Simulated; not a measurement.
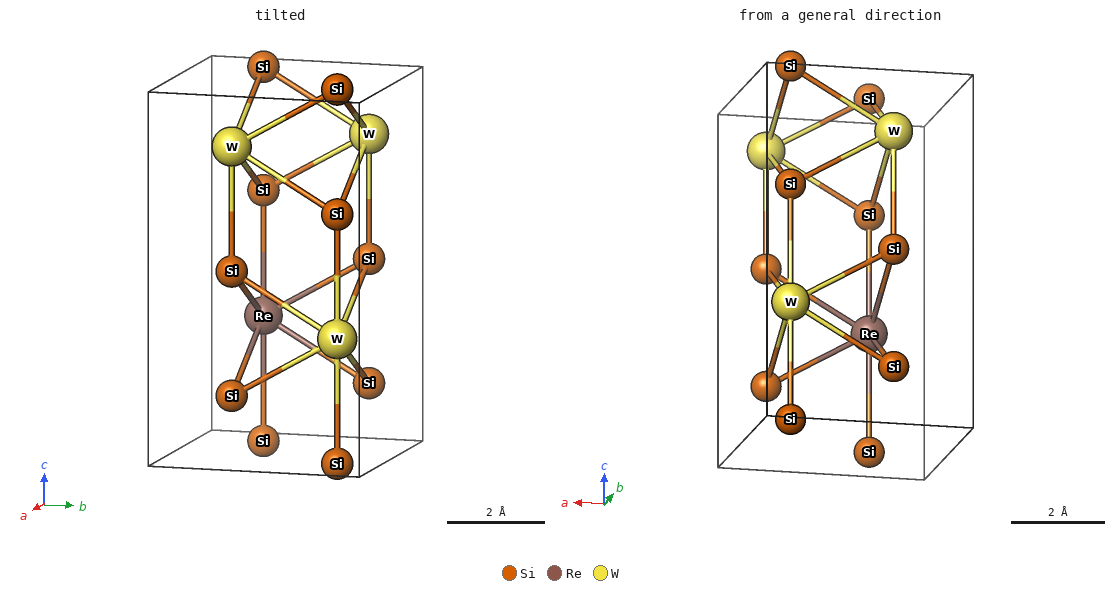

An orthographic ball-and-stick view of the structure, slightly off an axis and from a general direction. The edges of the supercell are marked. The host is Si$_{2}$W, in a cell of 12 sites, and the cell is neutral.

**What defect is present?**

Rhenium on a tungsten site (a substitutional impurity). It is bonded to ten Si at about 2.6 Å. Not all metal-metal contacts are counted.

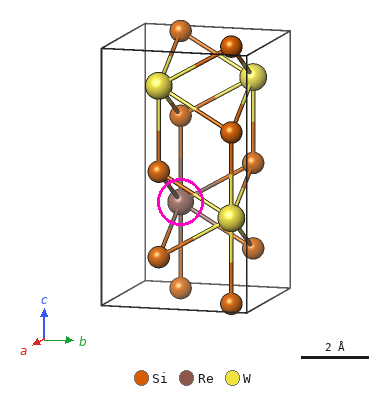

The same cell with a ring at the defect's site.

The atoms were relaxed in the host's cell with DFT PBE, scalar-relativistic, plane waves, PAW.

The PBE relaxation behind this (12 atoms in its input) took 21 s of wall time on 4 threads of AMD EPYC (Zen 3), with a peak memory of 0.64 GiB. The machine was shared with other jobs. The program was a development build.
